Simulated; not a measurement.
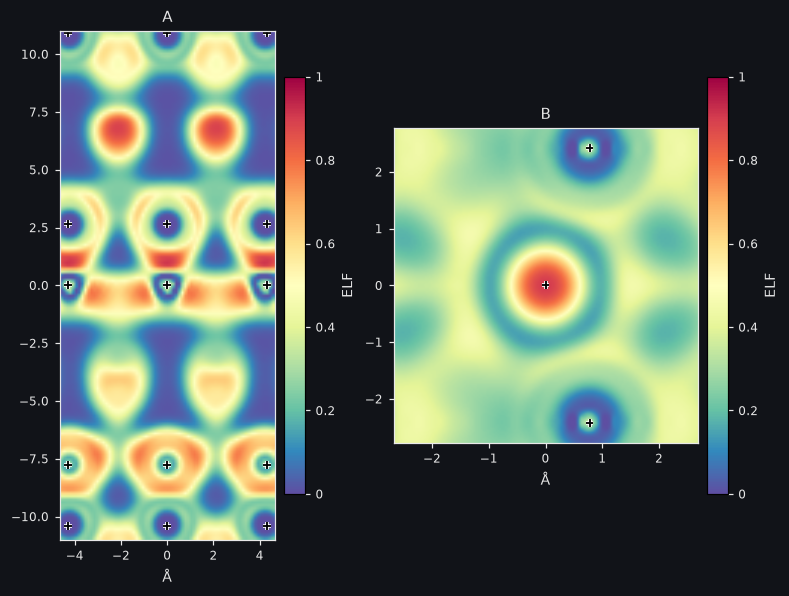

The ELF of 2 systems, each on a plane through atoms (crosses mark nuclei in the plane).

These are results of DFT PBEsol, scalar-relativistic, plane waves, PAW, not measurements.

System 1: AlInSbAs, the (010) plane of the conventional cell. Space group R3m.

System 2: MnGa, the (11̄0) plane of the calculation cell. Space group P-6m2; a cell that goes back to a database of computed crystals (as listed there, or changed since), not necessarily the ambient phase; spin-polarised.

```cif
data_structure
_symmetry_space_group_name_H-M 'P 1'
_symmetry_Int_Tables_number 1
_cell_length_a 2.6887
_cell_length_b 4.0287
_cell_length_c 4.6570
_cell_angle_alpha 90.000
_cell_angle_beta 90.000
_cell_angle_gamma 90.000
_cell_volume 50.45
loop_
_atom_site_label
_atom_site_type_symbol
_atom_site_fract_x
_atom_site_fract_y
_atom_site_fract_z
_atom_site_occupancy
Mn1 Mn 0.00000 0.00000 0.00000 1
Mn2 Mn 0.50000 0.00000 0.50000 1
Ga1 Ga 0.50000 0.50000 0.16667 1
Ga2 Ga 0.00000 0.50000 0.66667 1
```

**Which map belongs to which system?**

Panel A is system 1, AlInSbAs: the plane holds Al, In, Sb and As. In–As (2.63 Å): the ELF is about 0.55 at the midpoint. Panel B is system 2, MnGa: the plane holds Mn and Ga. Mn–Ga (2.54 Å): the ELF is about 0.35 at the midpoint.

Wall-clock times with 4 atoms in the input: PBEsol single point, 87 s on one thread; PBEsol cell relaxation, 2.1 min on 2 threads. They ran on Intel Xeon Platinum 8259CL (Skylake/Cascade Lake). Each time covers all that its run computed. The hosts were shared, so the times are rough. The program was a development build.
